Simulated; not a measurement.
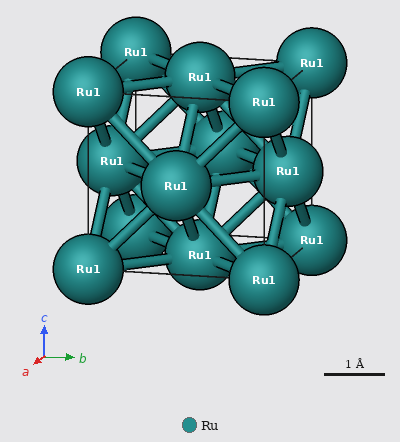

Figure 1. The structure (ball-and-stick view of the cell 4 times as large as that of the calculation, set on its symmetry axes, seen slightly off an axis; atoms are numbered from 1 in the order of the input).

## Mending a single-point calculation on Ru

System: Ru (Fm-3m, 1 atom in the cell).
Method of run 1: DFT, PBEsol, plane waves, PAW, no spin polarisation.

The structure was made by swapping elements on the sites of another compound; it need not be a known phase. Some settings of this run were made unusual or wrong on purpose. Text and figures count atoms from 1; the logs count them from 0 in places.

## Input file, run 1
```yaml
crystal:
  lattice:
    - [0.0, 1.52878718, 1.52878718]
    - [1.52878718, 0.0, 1.52878718]
    - [1.52878718, 1.52878718, 0.0]
  atoms:
    - { symbol: Ru, position: [0.0, 0.0, 0.0] }
basis:
  ecutwfc: 420
kpoints:
  mp_grid: { grid: [18, 18, 18] }
hamiltonian:
  xc: pbesol
scf:
  occupations: { method: gaussian, width: 0.1 }
  max_iter: 60
output:
  forces: true
  eigenvalues: true
  stress: true
```

Command:
```bash
dft run input.yaml --threads 1 --pin off --max-ram 1331MiB --backend cpu --events-out ev --progress --plain --runs-dir out
```

Hardware: 1 thread of an x86-64 CPU, shared host.

## Output, shortened to warnings, some set-up lines, iterations and results (run 1)
```
Basis set: ecut = 420 eV, 137 PW (Γ), exchange–correlation on 30×30×30 points (8 copies of the dense FFT grid, shifted against one another)
Symmetry: 48 space group operations
k-points: 195 of 5832
Initial density: superposition of atomic densities (neutral atoms: chi_scale 0, normalization atom), corrected by the library's trained network
[...]
SCF iter   1: F=—  HF=-5810.788569 eV  |F-HF|=—  |Δ(HF+E_count)|=         —  Δρ=6.85e-1  dr2=1.19e1  ethr=1.77e-3  ⟨swp⟩=5.0  Hψ=12999  notcnv=0
SCF iter   2: F=—  HF=-5806.770356 eV  |F-HF|=—  |Δ(HF+E_count)|=    4.02e0  Δρ=2.69e-1  dr2=8.32e-1  ethr=1.77e-3  ⟨swp⟩=3.6  Hψ=7034  notcnv=0  defer=50
SCF iter   3: F=—  HF=-5806.712941 eV  |F-HF|=—  |Δ(HF+E_count)|=   5.74e-2  Δρ=8.36e-2  dr2=7.31e-2  ethr=1.77e-3  ⟨swp⟩=2.4  Hψ=4313  notcnv=0  defer=50
SCF iter   4: F=—  HF=-5806.718979 eV  |F-HF|=—  |Δ(HF+E_count)|=   6.04e-3  Δρ=1.88e-3  dr2=6.17e-5  ethr=4.57e-4  ⟨swp⟩=1.0  Hψ=2381  notcnv=0  defer=49
SCF iter   5: F=—  HF=-5806.719038 eV  |F-HF|=—  |Δ(HF+E_count)|=   5.83e-5  Δρ=3.75e-4  dr2=3.88e-6  ethr=3.86e-7  ⟨swp⟩=2.3  Hψ=3967  notcnv=0  defer=49
SCF iter   6: F=-5806.719036 eV  HF=-5806.719036 eV  |F-HF|=1.27e-9  |Δ(HF+E_count)|=   1.16e-6  Δρ=2.48e-5  dr2=1.84e-8  ethr=6.25e-10  ⟨swp⟩=5.4  Hψ=14400  notcnv=0
SCF 1 converged in 6 iterations: F = -5806.719036 eV  dr2 = 1.84e-8
SCF converged after 6 iterations
Free energy (F): -5806.719036 eV
Harris-Foulkes:  -5806.719036 eV  (|F-HF|=1.27e-9)
Internal energy: -5806.716568 eV  (E = F + TS)
E sigma→0 (E₀):  -5806.717802 eV
Entropy (-TS):   -0.002468 eV (-2.468 meV/atom)
Fermi energy:    48.641428 eV
--- Per-component energies (eV) ---
  E_band       = 300.363392
  E_kinetic    = 566.941234
  E_local      = -585.249037  (includes V_loc(G=0)·N_el)
  E_nonlocal   = 363.153868
  E_hartree    = 223.182553
  E_xc         = -203.006309
  E_vxc        = -256.655316  (∫ρ·V_xc dr)
  E_paw        = -3408.163995  (= ΣΔE_a)
  E_vpaw       = -234.188340  (= ΣTr[D̂ρ^β])
  E_aug_tail   = -0.000148  (compensation charges beyond the density's cutoff)
  E_ewald      = -2763.828030
  E_core_change = 0.253296  (= ΣΔE_core)
  E_smearing   = -0.002468  (= −TS)
  E_closure    = -0.000000  (closes the sum)
  Σ components = -5806.719036   (vs F -5806.719036, Δ=0.00e0)
--- Forces (eV/Å), atoms counted from 1 ---
  atom   1  Ru    -0.00000000     0.00000000    -0.00000000
  max |Σ_I F_I| component: 4.72e-32 eV/Å
--- Stress (GPa, compression-positive) ---
      867.127893       0.000000      -0.000000
        0.000000     867.127893      -0.000000
        0.000000       0.000000     867.127893
  P = ⅓ Tr σ = 867.1279 GPa (8671.279 kbar)
```

> What should be changed in this input?

This input holds a deliberate fault: a lattice far too small (`crystal.lattice`). The atoms are squeezed together and the pressure is enormous. The program still converged; that alone doesn't make its numbers results for the intended system.

A run of the same system that converges differs from this input as follows (lines with − go, lines with + come):
```diff
-    - [0.0, 1.52878718, 1.52878718]
-    - [1.52878718, 0.0, 1.52878718]
-    - [1.52878718, 1.52878718, 0.0]
+    - [0.0, 1.9109839729, 1.9109839729]
+    - [1.9109839729, 0.0, 1.9109839729]
+    - [1.9109839729, 1.9109839729, 0.0]
-  max_iter: 60
```

## Output, shortened to warnings, some set-up lines, iterations and results (run 2)
```
Basis set: ecut = 420 eV, 283 PW (Γ), exchange–correlation on 40×40×40 points (8 copies of the dense FFT grid, shifted against one another)
Symmetry: 48 space group operations
k-points: 195 of 5832
Initial density: superposition of atomic densities (neutral atoms: chi_scale 0, normalization atom), corrected by the library's trained network
[...]
SCF iter   1: F=—  HF=-5816.367742 eV  |F-HF|=—  |Δ(HF+E_count)|=         —  Δρ=1.02e-2  dr2=6.57e-3  ethr=1.77e-3  ⟨swp⟩=5.0  Hψ=13087  notcnv=0
SCF iter   2: F=—  HF=-5816.365215 eV  |F-HF|=—  |Δ(HF+E_count)|=   2.53e-3  Δρ=3.76e-3  dr2=4.46e-4  ethr=4.11e-5  ⟨swp⟩=2.2  Hψ=5504  notcnv=0
SCF iter   3: F=—  HF=-5816.365203 eV  |F-HF|=—  |Δ(HF+E_count)|=   1.23e-5  Δρ=1.74e-3  dr2=7.66e-5  ethr=2.79e-6  ⟨swp⟩=2.4  Hψ=3408  notcnv=0
SCF iter   4: F=—  HF=-5816.365220 eV  |F-HF|=—  |Δ(HF+E_count)|=   1.75e-5  Δρ=2.61e-4  dr2=1.58e-6  ethr=4.79e-7  ⟨swp⟩=1.0  Hψ=2314  notcnv=0
SCF iter   5: F=-5816.365221 eV  HF=-5816.365221 eV  |F-HF|=9.35e-9  |Δ(HF+E_count)|=   1.20e-6  Δρ=2.54e-5  dr2=3.45e-8  ethr=9.84e-9  ⟨swp⟩=3.0  Hψ=3857  notcnv=0
SCF iter   6: F=-5816.365221 eV  HF=-5816.365221 eV  |F-HF|=3.73e-10  |Δ(HF+E_count)|=   2.21e-9  Δρ=3.12e-6  dr2=6.92e-10  ethr=2.16e-10  ⟨swp⟩=2.8  Hψ=8281  notcnv=0
SCF 1 converged in 6 iterations: F = -5816.365221 eV  dr2 = 6.92e-10
SCF converged after 6 iterations
Free energy (F): -5816.365221 eV
Harris-Foulkes:  -5816.365221 eV  (|F-HF|=3.73e-10)
Internal energy: -5816.359896 eV  (E = F + TS)
E sigma→0 (E₀):  -5816.362559 eV
Entropy (-TS):   -0.005325 eV (-5.325 meV/atom)
Fermi energy:    22.471917 eV
--- Per-component energies (eV) ---
  E_band       = -66.008187
  E_kinetic    = 512.918917
  E_local      = -1286.364100  (includes V_loc(G=0)·N_el)
  E_nonlocal   = 344.736024
  E_hartree    = 411.554777
  E_xc         = -189.045104
  E_vxc        = -238.110447  (∫ρ·V_xc dr)
  E_paw        = -3399.351078  (= ΣΔE_a)
  E_vpaw       = -222.298947  (= ΣTr[D̂ρ^β])
  E_aug_tail   = -0.000201  (compensation charges beyond the density's cutoff)
  E_ewald      = -2211.062426
  E_core_change = 0.253296  (= ΣΔE_core)
  E_smearing   = -0.005325  (= −TS)
  E_closure    = 0.000000  (closes the sum)
  Σ components = -5816.365221   (vs F -5816.365221, Δ=0.00e0)
--- Forces (eV/Å), atoms counted from 1 ---
  atom   1  Ru    -0.00000000     0.00000000     0.00000000
  max |Σ_I F_I| component: 6.57e-32 eV/Å
--- Stress (GPa, compression-positive) ---
      -13.081201       0.000000      -0.000000
        0.000000     -13.081201       0.000000
        0.000000      -0.000000     -13.081201
  P = ⅓ Tr σ = -13.0812 GPa (-130.812 kbar)
```

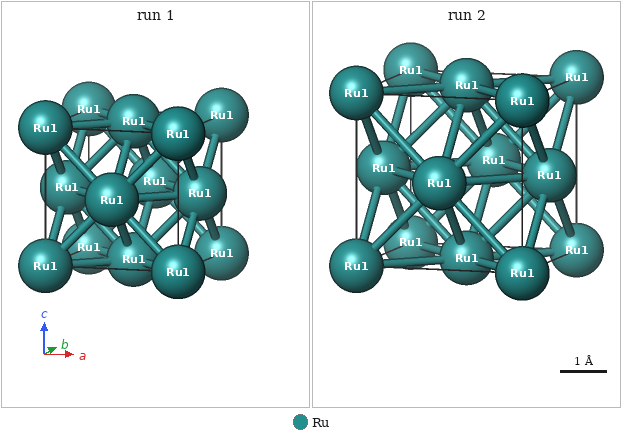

Figure 2. The two input geometries at one scale (ball-and-stick view of the cell 4 times as large as that of the calculation, set on its symmetry axes, seen slightly off an axis). No atom moves by more than 0.005 Å relative to the cell. Cell: a = b = c 3.058 → 3.822 Å (+25.0 %). Volume +95.3 %. Among the contacts that change: Ru1–Ru1 2.162 → 2.703 Å.

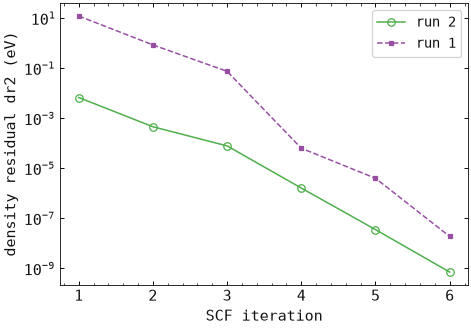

Figure 3. Convergence of the two runs: density residual dr2 against the SCF iteration. Run 2 takes 6 iterations in all, and run 1 takes 6.

## The two runs side by side

| quantity | run 1 | run 2 |
| --- | --- | --- |
| outcome | converged | converged |
| free energy per atom (eV) | −5806.7190 | −5816.3652 |
| energy per atom, smearing taken to zero (eV) | −5806.7178 | −5816.3626 |
| gap on the mesh (eV) | 0.00 | 0.00 |
| pressure (GPa) | 867.13 | −13.08 |
| volume per atom (Å³) | 7.15 | 13.96 |
| largest force (eV/Å) | 0.000 | 0.000 |
| SCF iterations | 6 | 6 |
| irreducible k-points | 195 | 195 |
| plane waves at Γ | 137 | 283 |
| wall time (shared host) | 3.3 s | 3.6 s |

With the same functional and potentials, run 2 lies 9646.2 meV per atom lower. The pressure goes from 867.13 to −13.08 GPa. The volume per atom goes from 7.15 to 13.96 Å³. The number of SCF iterations is the same. The plane waves at Γ go from 137 to 283.

Notes on run 2: The cell is under a tension of 13.1 GPa at this level, so it is not at its volume of zero pressure.
